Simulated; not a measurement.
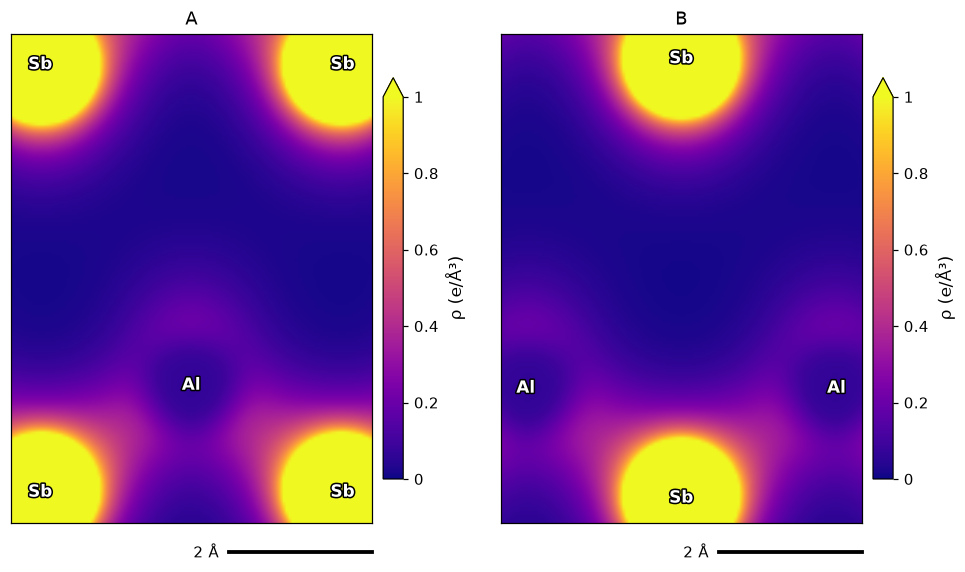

AlSb. The valence charge density (pseudo) of two cells that differ in size, on the (011̄) plane of each (indices in the axes of the calculation cell), at one length scale and on one colour scale; one has 27.0 and the other 29.3 Å³ an atom.

Theory: the program Kohn-Sham DFT of a periodic cell, rPW86-PBE, built-in PAW.

Core electrons are frozen (PAW), and the valence fields are smoothed inside the atomic spheres.

Question: Which is the denser cell? Describe the effect of the change.

Answer: Panel A is the smaller cell, by 8 % in volume. From the larger cell to the smaller, Al–Sb goes from 2.67 to 2.60 Å, and the density at its midpoint from 0.41 to 0.45 e/Å³; the pressure goes from 3.3 to 9 GPa; the Kohn–Sham gap goes from 1.3 eV to 1.2 eV.

Timing: two timed runs behind this (rPW86-PBE single point; inputs of 2 atoms) needed 3 s of wall time each, on 2 threads of Arm Neoverse N1. The hosts were shared with other jobs. The program was a development build.
